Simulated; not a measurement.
**Run report: GeSe2, density-of-states calculation (part 2 of 2)**

GeSe2 (6 atoms in the cell); DFT CAM-B3LYP, scalar-relativistic, plane waves, PAW, no spin polarisation; cutoff 420 eV, 4×4×4 k-mesh, Gaussian smearing of 0.05 eV. The structure derives from an entry of the Crystallography Open Database.

Geometry of the input (Å; fractional positions):
```
-2.7480  2.7480  4.9893
2.7480  -2.7480  4.9893
2.7480  2.7480  -4.9893
Ge 0.5000  0.5000  0.0000
Ge 0.2500  0.7500  0.5000
Se 0.3752  0.8965  0.0215
Se 0.1035  0.1250  0.4787
Se 0.8750  0.3537  0.9785
Se 0.6463  0.6248  0.5213
```

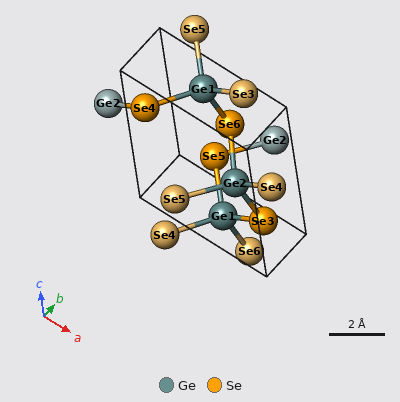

*The input geometry (ball-and-stick view of the reduced cell, seen slightly off an axis; neighbours outside the cell are drawn fainter; atoms are numbered from 1 in the order of the input). An atom can appear more than once, as a periodic image.*

### Output, continued
```
--- Per-component energies (eV) ---
  E_band       = -2325.957099
  E_kinetic    = 696.642434
  E_local      = -15209.187707  (includes V_loc(G=0)·N_el)
  E_nonlocal   = -1562.734828
  E_hartree    = 7227.763925
  E_xc         = -368.063290
  E_vxc        = -344.135335  (∫ρ·V_xc dr)
  E_exx        = -514.580509  (= α·E_x^exact, valence–valence)
  E_paw        = -11446.001862  (= ΣΔE_a)
  E_vpaw       = 667.093210  (= ΣTr[D̂ρ^β])
  E_aug_tail   = -0.001845  (compensation charges beyond the density's cutoff)
  E_ewald      = -9364.142360
  E_core_change = -1.603525  (= ΣΔE_core)
  E_smearing   = -0.000000  (= −TS)
  E_closure    = 0.000001  (closes the sum)
  Σ components = -30541.909566   (vs F -30541.909566, Δ=-3.64e-12)
--- Forces (eV/Å), atoms counted from 1 ---
  atom   1  Ge     0.00000000     0.00000000     0.00000000
  atom   2  Ge     0.00000000     0.00000000     0.00000000
  atom   3  Se    -0.69509908    -0.00063588    -0.00460590
  atom   4  Se    -0.00063588     0.69509908     0.00460590
  atom   5  Se     0.69509908     0.00063588    -0.00460590
  atom   6  Se     0.00063588    -0.69509908     0.00460590
  max |Σ_I F_I| component: 1.11e-16 eV/Å
--- Stress (GPa, compression-positive) ---
        0.951249       0.000000      -0.000000
       -0.000000       0.951249      -0.000000
       -0.000000      -0.000000       2.373533
  P = ⅓ Tr σ = 1.4253 GPa (14.253 kbar)
--- Band table (eV; the first three rows and the last of 14) ---
  k-point 0: bands = ["-45.7476", "-45.7472", "-45.7472", "-45.7471", "-45.7417", "-45.7416", "-45.7416", "-45.7416", "-45.5740", "-45.5740", "-45.5738", "-45.5738", "-45.5228", "-45.5227", "-45.5227", "-45.5227", "-45.4865", "-45.4862", "-45.4862", "-45.4860", "-23.1686", "-23.1623", "-23.1623", "-23.1565", "-23.1466", "-23.1466", "-23.1236", "-23.1177", "-23.1175", "-23.1140", "-11.3876", "-8.8227", "-8.8227", "-8.5291", "-5.1609", "-2.1651", "0.4147", "0.4147", "0.7992", "0.9991", "1.9302", "2.7432", "2.7432", "5.2449", "5.2449", "5.5091", "10.4015", "10.6041", "10.8859", "13.4174", "13.4174", "13.6297", "15.4584", "15.4584", "16.7816", "17.4204", "17.5688", "18.5018", "18.6154", "18.6154", "20.7627", "21.0890", "21.8490", "21.9313", "22.1570"]
  k-point 1: bands = ["-45.7475", "-45.7474", "-45.7472", "-45.7470", "-45.7417", "-45.7417", "-45.7416", "-45.7416", "-45.5741", "-45.5740", "-45.5738", "-45.5738", "-45.5229", "-45.5229", "-45.5226", "-45.5226", "-45.4864", "-45.4862", "-45.4862", "-45.4861", "-23.1681", "-23.1634", "-23.1598", "-23.1555", "-23.1487", "-23.1484", "-23.1227", "-23.1184", "-23.1168", "-23.1141", "-10.9806", "-9.2815", "-9.0584", "-8.6597", "-4.6946", "-2.6805", "0.1846", "0.6434", "0.8017", "1.7995", "2.6936", "2.7327", "3.2649", "4.0283", "4.4479", "5.0721", "10.8815", "11.1250", "12.7005", "13.2697", "13.7845", "13.9998", "14.2833", "15.5634", "16.7946", "17.2775", "18.1603", "18.3047", "18.7511", "18.9637", "19.4756", "19.6982", "19.8653", "21.1542", "21.3778"]
  k-point 2: bands = ["-45.7474", "-45.7474", "-45.7472", "-45.7472", "-45.7416", "-45.7416", "-45.7416", "-45.7416", "-45.5741", "-45.5741", "-45.5737", "-45.5737", "-45.5228", "-45.5228", "-45.5227", "-45.5227", "-45.4863", "-45.4863", "-45.4862", "-45.4862", "-23.1662", "-23.1658", "-23.1550", "-23.1543", "-23.1518", "-23.1515", "-23.1209", "-23.1200", "-23.1154", "-23.1148", "-10.0601", "-10.0599", "-9.1094", "-9.1091", "-3.8105", "-3.8101", "0.2789", "0.2803", "1.4755", "1.4759", "3.0877", "3.0895", "4.2136", "4.2168", "5.0058", "5.0067", "10.2714", "10.2753", "12.7013", "12.7076", "13.8615", "13.8639", "14.9655", "14.9700", "17.4524", "17.4587", "17.6722", "17.6752", "18.3342", "18.3374", "19.2865", "19.2900", "19.9606", "19.9606", "21.8189"]
  k-point 13: bands = ["-45.7473", "-45.7473", "-45.7472", "-45.7472", "-45.7417", "-45.7417", "-45.7416", "-45.7416", "-45.5740", "-45.5740", "-45.5738", "-45.5738", "-45.5228", "-45.5228", "-45.5228", "-45.5228", "-45.4862", "-45.4862", "-45.4862", "-45.4862", "-23.1646", "-23.1646", "-23.1629", "-23.1621", "-23.1442", "-23.1442", "-23.1221", "-23.1215", "-23.1150", "-23.1146", "-10.3129", "-10.3097", "-8.8865", "-8.8865", "-3.5852", "-3.5827", "1.2359", "1.2359", "2.1466", "2.1486", "2.8122", "2.8150", "3.0081", "3.0081", "4.4091", "4.4091", "9.8954", "9.8976", "11.2651", "11.2651", "13.0667", "13.0678", "15.3106", "15.3167", "16.5662", "16.5662", "18.4683", "18.4683", "19.1798", "19.1892", "21.4496", "21.4518", "22.1106", "22.1131", "23.0313"]
--- Löwdin populations: 6 sites ---
  site symbol       q [e]
     0     Ge     13.5043
     1     Ge     13.5040
     2     Se     16.1737
     3     Se     16.1737
     4     Se     16.1737
     5     Se     16.1737
  spilling = 0.003226 (of n_electrons = 92.000000)
```

### File populations.tsv
```
# site	symbol	l	j	q
# orbitals = lowdin
# n_electrons = 92.000000
# spilling = 0.003226
0	Ge	0_4S	-	1.275849
0	Ge	1_4P	-	2.230152
0	Ge	2_3D	-	9.998253
1	Ge	0_4S	-	1.275616
1	Ge	1_4P	-	2.230096
1	Ge	2_3D	-	9.998252
2	Se	0_4S	-	1.800588
2	Se	1_4P	-	4.373333
2	Se	2_3D	-	9.999823
3	Se	0_4S	-	1.800588
3	Se	1_4P	-	4.373333
3	Se	2_3D	-	9.999823
4	Se	0_4S	-	1.800588
4	Se	1_4P	-	4.373333
4	Se	2_3D	-	9.999823
5	Se	0_4S	-	1.800588
5	Se	1_4P	-	4.373333
5	Se	2_3D	-	9.999823
```

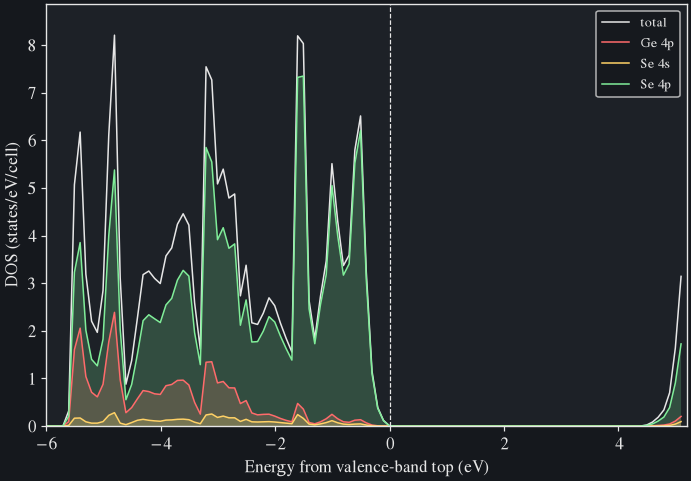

*Density of states (projected on Löwdin-orthogonalised atomic shells), with energies from the valence-band top.*

There is a gap of 4.39 eV on the k-point mesh.

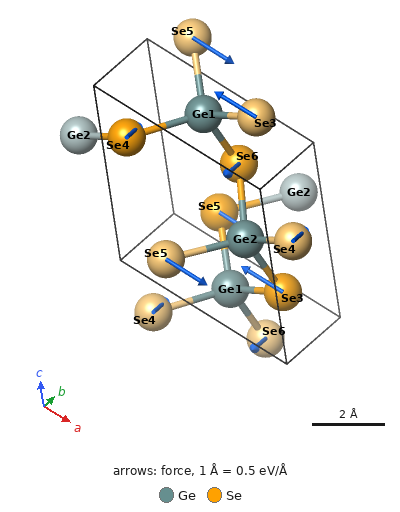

*Forces on the atoms as blue arrows (ball-and-stick view of the reduced cell, seen slightly off an axis; neighbours outside the cell are drawn fainter; atoms are numbered from 1 in the order of the input).*

The largest act on all 4 Se atoms (0.70 eV/Å). The geometry is not a stationary point of this energy.

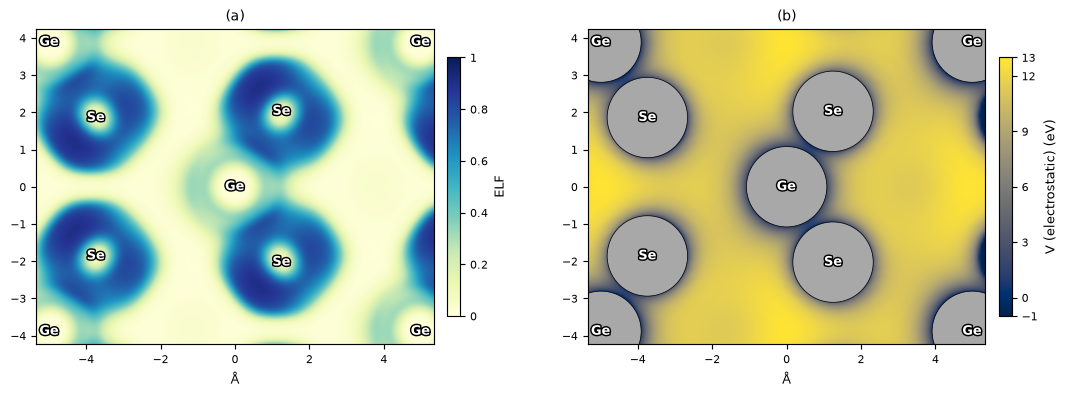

*(a) ELF; (b) electrostatic potential energy of an electron on the (110) plane of the conventional cell. Grey discs, where drawn, cover atomic cores.*

Atoms in the plane: Ge and Se. Ge–Se (2.38 Å): the ELF is about 0.80 at the midpoint. Outside the cores the potential energy rises away from the atoms and is highest about 2.2 Å from the nearest atoms; outside the discs it spans about 13 eV, and its zero is arbitrary. In a PAW calculation such maps are meaningful between the atoms, not at the nuclei.

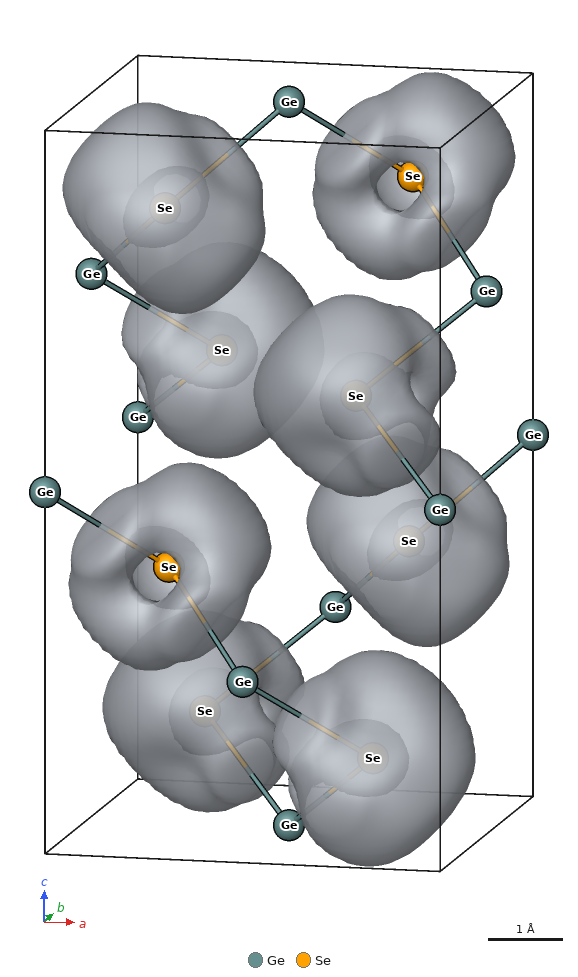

*Isosurface of the electron localisation function at 0.65 (grey), seen slightly off an axis. Core shells and regions of very low density are left out. Sticks mark near contacts. The outline is the cell set on symmetry axes.*

Profiles from the grid: Ge–Se (2.38 Å): the ELF is about 0.80 at the midpoint.

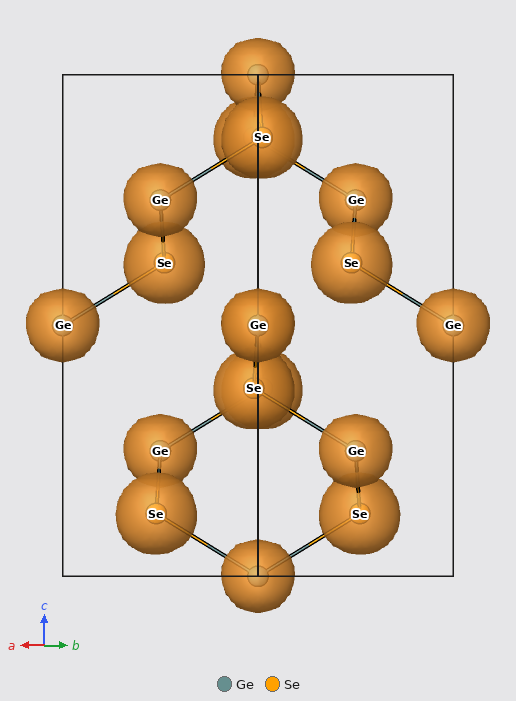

*Isosurface of the valence pseudo-density at 1 e/Å³ (orange), seen along [110]. Sticks mark near contacts. The outline is the cell set on symmetry axes.*

At this value the density breaks into separate islands; it holds about 70 % of the electrons treated as valence (semicore included). It is pinched off along the Ge–Se (2.38 Å) contacts. On the grid the lowest density along these lines, outside the cores, is 0.6 e/Å³ (Ge–Se, 2.38 Å).

Time and hardware: the CAM-B3LYP single point behind this (6 atoms in its input) needed 1.7 min on 4 threads of Arm Neoverse V1, with a peak memory of 3 GiB. The command was `dft run input.yaml --threads 4 --pin off --max-ram 8192MiB --backend cpu --events-out ev --progress --plain --runs-dir out`. The host was shared, so the time is rough. The program was a development build.
